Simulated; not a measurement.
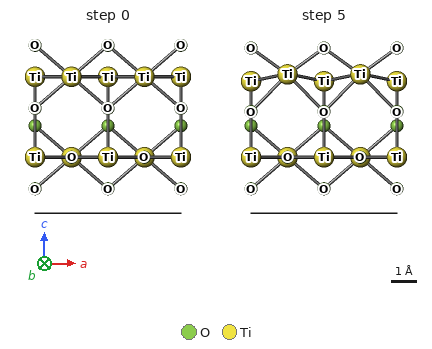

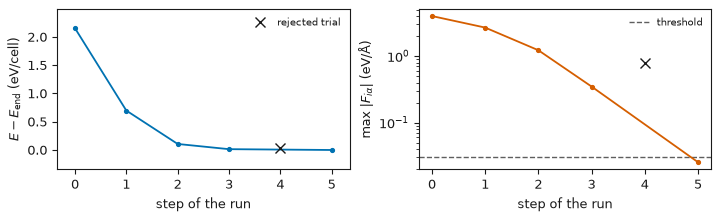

First and last geometry of a constrained relaxation of a slab of composition TiO₂ (cut from the P4_2/mnm phase), with the history of the run. A ball-and-stick model of the cell of the calculation, outlined in the plane, without the vacuum (origin shifted), seen along the b axis.

Case: clean slab, lower planes held. The slab is the (1 1 0) face of TiO2. 12 atoms are held fixed.

The calculation used an electronic-structure code, DFT PBE+D3(BJ), scalar-relativistic, plane waves, PAW. Settings: plane-wave cutoff 420 eV; k-point mesh 3 × 3 × 1; occupations gaussian; smearing width 0.05 eV; no spin polarisation; dipole correction; atoms relaxed in a fixed cell; force threshold 0.03 eV/Å; at most 70 steps.

Read the history and describe the run.

Answer. It converged. Over 4 accepted moves (5 points after the start) the energy falls by 2.154 eV per cell of the calculation. The largest force component left free by the constraints goes from 4 to 0.025 eV/Å. The line search rejected the trial step at point 4 of the run, counted from 0. The largest moves, 0.18 Å, are those of Ti atoms. Largest moves by element: Ti 0.18 Å, O 0.14 Å. The lattice vectors keep their values. Some distances before and after: O–Ti 1.984 → 1.802 Å, O–Ti 1.951 → 2.109 Å, O–Ti 1.984 → 1.851 Å, O–Ti 1.951 → 1.824 Å. Bond angles that change, for instance: O–Ti–O 180.0° → 161.8°, O–Ti–O 98.4° → 108.2°, Ti–O–Ti 98.4° → 108.2°.

Time and hardware: a run of the PBE+D3(BJ) relaxation behind this (24 atoms in its input) took 82 s of wall time on 8 threads of Intel Xeon at 2.7 GHz, with a peak memory of 2 GiB. Command: `dft run input.yaml --threads 8 --pin off --max-ram 20480MiB --backend cpu --events-out ev --progress --plain --runs-dir out`. The host was shared with other jobs. The program was a development build.
